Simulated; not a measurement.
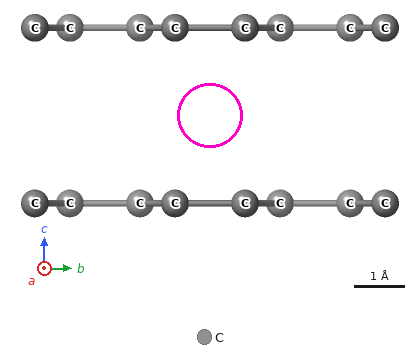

Perfect C. A ball-and-stick model of the atoms within 4.4 Å of one point, in a slice 3.4 Å thick across the line of sight, seen along the a axis.

All numbers below come from DFT PBE+D3(BJ), scalar-relativistic, plane waves, PAW. (plane-wave cutoff 420 eV; k-point mesh 7 × 7 × 7; occupations gaussian; smearing width 0.1 eV; no spin polarisation) The cell is small and the k-mesh coarse, so the numbers are rough. The axes drawn are those of the host's conventional cell.

An extra lithium atom is put between the host's atoms (an interstitial) at the ringed place, in charge state 0. The supercell has 18 sites, and the atoms are relaxed at the host's cell.

Q: Predict the relaxed surroundings of the defect.

A: The Li atom starts with 12 C at 2.28 Å around its place and ends with 12 C at 2.30 to 2.31 Å. Of the host's atoms, a carbon atom moves furthest from its site, by 0.03 Å. Relaxing the atoms from the host's sites lowers the energy by 0.02 eV. At a tolerance of 0.02 Å the relaxed supercell has space group R-3m.

The relaxed defect, seen from the same direction:

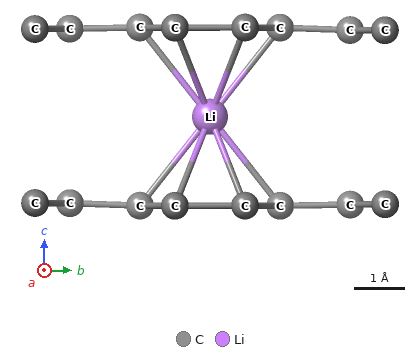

Wall-clock times, where recorded: PBE+D3(BJ) single point (18 atoms), 6 s; PBE+D3(BJ) relaxation (19 atoms), 18 s. They ran on 4 threads of Arm Neoverse V2. This isn't a like-for-like benchmark. The machines were shared, so the times are rough. The program was a development build.
